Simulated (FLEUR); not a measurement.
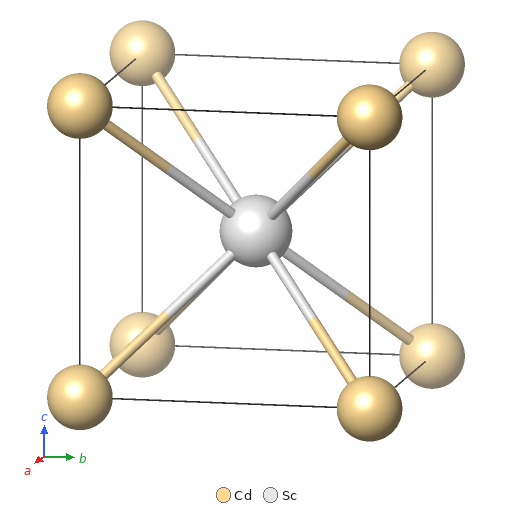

System: ScCd, space group Pm-3m (No. 221). The picture shows the conventional cell.

The given structure:
```yaml
crystal:
  lattice:
    - [3.52626, 0.00000, 0.00000]
    - [0.00000, 3.52626, 0.00000]
    - [0.00000, 0.00000, 3.52626]
  atoms:
    - { symbol: Cd, position: [0.00000, 0.00000, 0.00000] }
    - { symbol: Sc, position: [0.50000, 0.50000, 0.50000] }
```

How it was computed, with FLEUR MaX-R8.1 (later development tree): all-electron LAPW DFT, no spin polarisation; energies at scaled volumes of the given cell, shape and fractions fixed, counted from the fit's minimum, third-order Birch-Murnaghan fit. Level: PBE.

| setting | value |
| --- | --- |
| k mesh | 8×8×8 |
| occupations | Fermi–Dirac |
| smearing width | 0.05 eV |
| potentials | all electron |
| program settings | basis FLAPW, kmax 4.12 1/bohr |

Predict the energy against volume. The volume takes the values 20.61, 21.05, 21.49, 21.92, 22.36, 22.80, 23.24 Å³/atom.

A third-order Birch–Murnaghan fit gives V0 = 22.24 Å³/atom, B0 = 66.9 GPa and B′ = 4.5. The energy is 28.54 meV/atom at volume 20.61 Å³/atom and 8.72 meV/atom at 23.24 Å³/atom; the lowest computed point is at volume 22.36 Å³/atom (0.15 meV/atom).

```
volume (Å³/atom)  energy (meV/atom)
           20.61              28.54
           21.05              14.66
           21.49               5.63
           21.92               0.94
           22.36               0.15
           22.80               2.86
           23.24               8.72
```

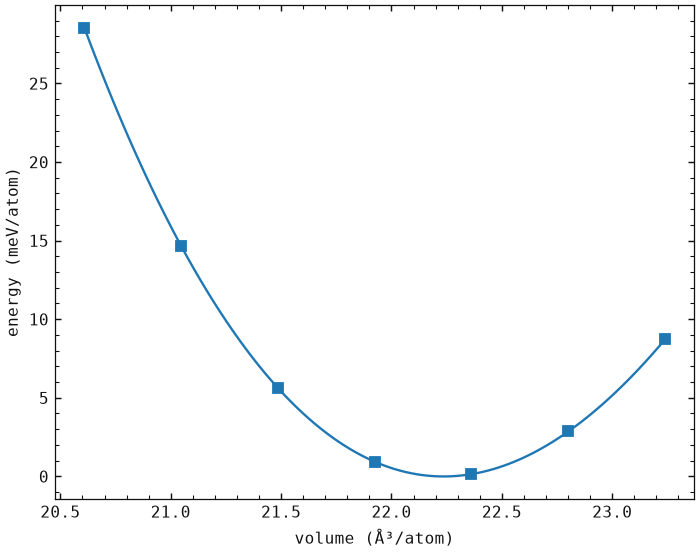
